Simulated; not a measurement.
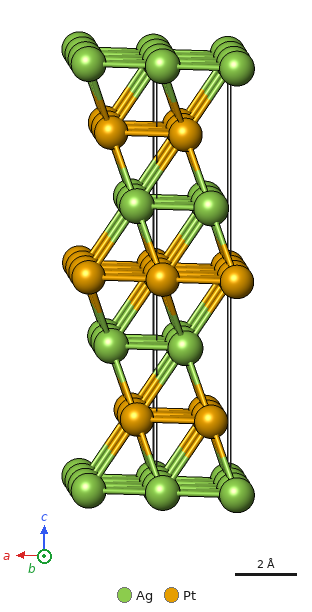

This is a symmetric starting cell of AgPt. The picture is a ball-and-stick view of the conventional cell (3 times the calculation's cell), repeated 2 × 3 × 1 with one cell outlined, seen from a free direction. Lengths and directions refer to the drawn axes.

Method: DFT PBE, scalar-relativistic, plane waves, PAW. (plane-wave cutoff 420 eV; k-point mesh 18 × 18 × 18; occupations gaussian; smearing width 0.1 eV; no spin polarisation)

Change: The cell is strained by +1.6 % along c and +3.1 % across it (volume +7.9 %), the atoms keeping their fractional coordinates. No relaxation follows. The starting cell wasn't computed here and needn't be at equilibrium, so the pressure needn't be due to the change alone.

What does the calculation give for the changed structure?

Answer. The pressure is −7.8 GPa (not all of it need come from the change, since the unchanged cell can be under pressure at this level too). The principal stresses (compression positive) are −5.9 GPa along c and −8.7 GPa across it. All forces vanish by symmetry. Some distances before and after: Pt–Pt 2.795 → 2.881 Å, Ag–Ag 2.795 → 2.881 Å, Ag–Pt 2.870 → 2.929 Å. The space group stays R-3m (No. 166).

Drawn alike, the variant:

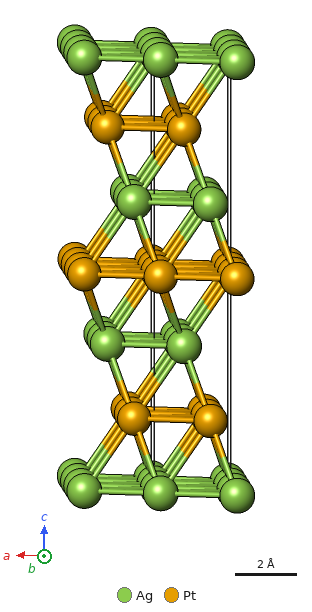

Timing: the PBE single point behind this (2 atoms in its input) took 61 s of wall time on one thread (processor not recorded). The command was `dft run input.yaml --threads 1 --pin off --max-ram 1331MiB --backend cpu --events-out ev --progress --plain --runs-dir out`. The program was a development build.
